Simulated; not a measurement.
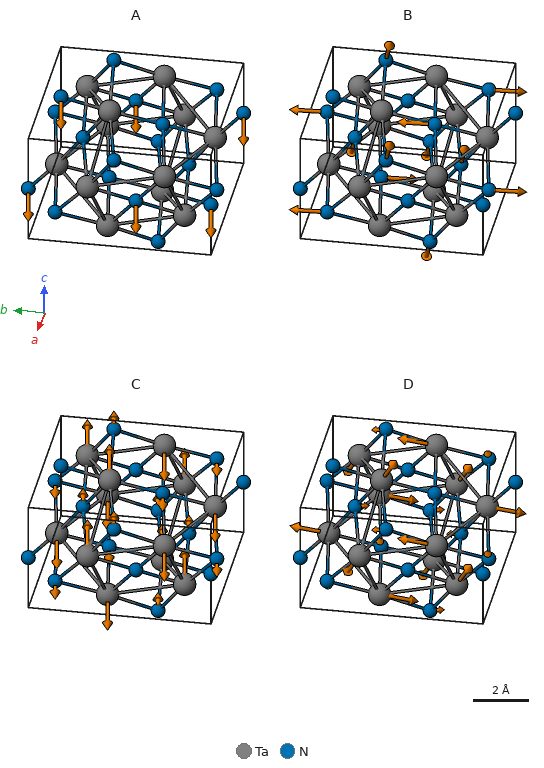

Four optical modes of a crystal of Ta$_{4}$N$_{5}$ at the zone centre, in no order. The orange arrows are the displacements of the atoms (eigenvector over the root of the mass), of arbitrary overall length and sign. Style: ball-and-stick. Shown: the conventional cell (2 times the calculation's cell), from a free direction. Lengths and directions refer to the drawn axes.

Method: DFT PBEsol, scalar-relativistic, plane waves, PAW. Set-up: plane-wave cutoff 420 eV; k-point mesh 10 × 10 × 10; occupations fermi dirac; smearing width 0.15 eV; no spin polarisation.

The frequencies depend somewhat on the k-mesh and the smearing.

**Rank the modes by frequency, softest first.**

C (146 cm⁻¹), D (174 cm⁻¹), A (385 cm⁻¹), B (640 cm⁻¹). C, B_u: The N (2b) atoms stay at rest; all motion is along c; atoms of one kind move against one another, with no net shift of any sublattice; it mainly bends the Ta–Ta, N–Ta bonds; the kinetic energy is shared as Ta 98 %, N 2 %. D, A_g: The N (2b) atoms stay at rest; atoms of one kind move against one another, with no net shift of any sublattice; the kinetic energy is shared as Ta 99 %, N 1 %. A, A_u: The Ta and N (8h) atoms hardly move; the N (2b) sublattice moves as a whole against them, along c; the Ta–Ta, N–Ta bond lengths don't change to first order, so for these it is a bending, tilting or sliding motion; the kinetic energy is shared as N 98 %, Ta 2 %. B, A_g: The N (2b) atoms stay at rest; the Ta atoms hardly move; atoms of one kind move against one another, with no net shift of their sublattice; it stretches the N–Ta bonds (2.18 Å). The crystal is metallic in this run.

The PBEsol phonon run behind this needed 2.2 min (wall time) on 4 threads of AMD EPYC 9R45 (Zen 5), with a peak memory of 4.1 GiB. Launch command: `dft run input.yaml --threads 4 --pin off --max-ram 12288MiB --backend cpu --events-out ev --progress --plain --runs-dir out`. The host was shared, and the program was a development build.
